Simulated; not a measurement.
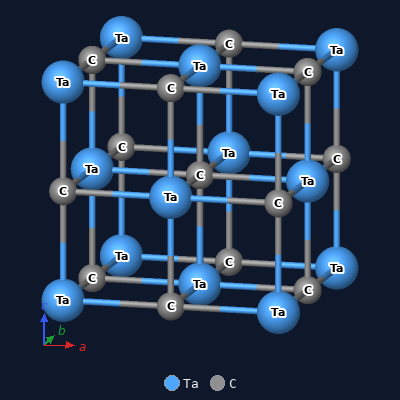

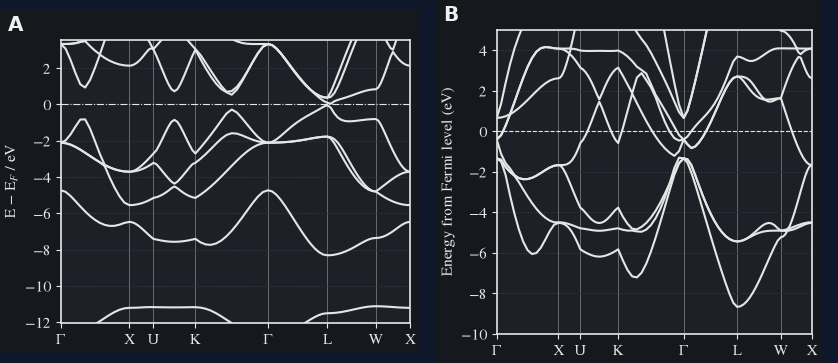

The first picture shows a structure, the second two computed band structures of different materials (energies from the Fermi level, put mid-gap where there is a gap). The structure was calculated with DFT, LDA, all-electron LAPW, scalar-relativistic, no spin polarisation.

> Which plot belongs to the structure shown?

B. The structure is TaC, space group Fm-3m, 2 atoms in the cell, and the calculation gives a metal. The other plot: A is SnTe, space group Fm-3m (No. 225), 2 atoms in the cell (PBEsol, gap 0.1 eV).

Run times: of two timed runs behind this, the shorter took 20 s of wall time and the longer 49 s, on one thread of Arm Neoverse V2 or Intel Xeon Platinum 8488C (Sapphire Rapids). Shared hosts; development build.
